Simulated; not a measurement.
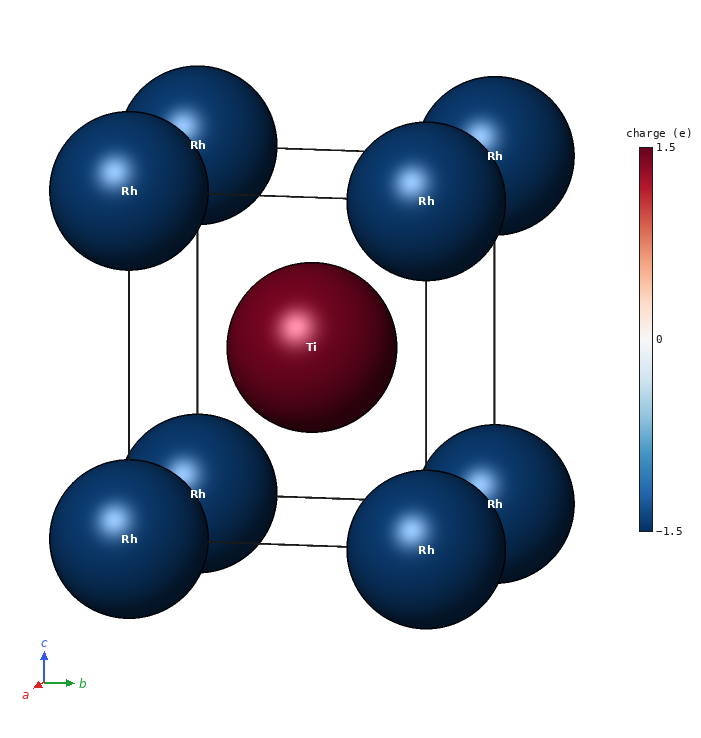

The crystal in a spheres-only representation, seen slightly off an axis. The edges of the simulation cell are marked. The atoms of this TiRh cell are coloured by their Bader charge.

Theory: DFT r2SCAN, scalar-relativistic, plane waves, PAW. Numerical settings: a 500 eV plane-wave basis, k-point mesh 18×18×16, Gaussian smearing of 0.1 eV, no spin polarisation.

### Interpret the colouring.

Most positive: Ti; most negative: Rh. Charges: about Ti +1.4 e; Rh -1.4 e.

Provenance: a structure as deposited in the Crystallography Open Database. Earlier steps of the study may have refined or changed the cell and positions. It went into a calculation with the program.

A run of the r2SCAN single point behind this (2 atoms in its input) needed 91 s on one thread of Arm Neoverse V1, with a peak memory of 0.73 GiB. The host was shared, so the time is rough. The program was a development build.
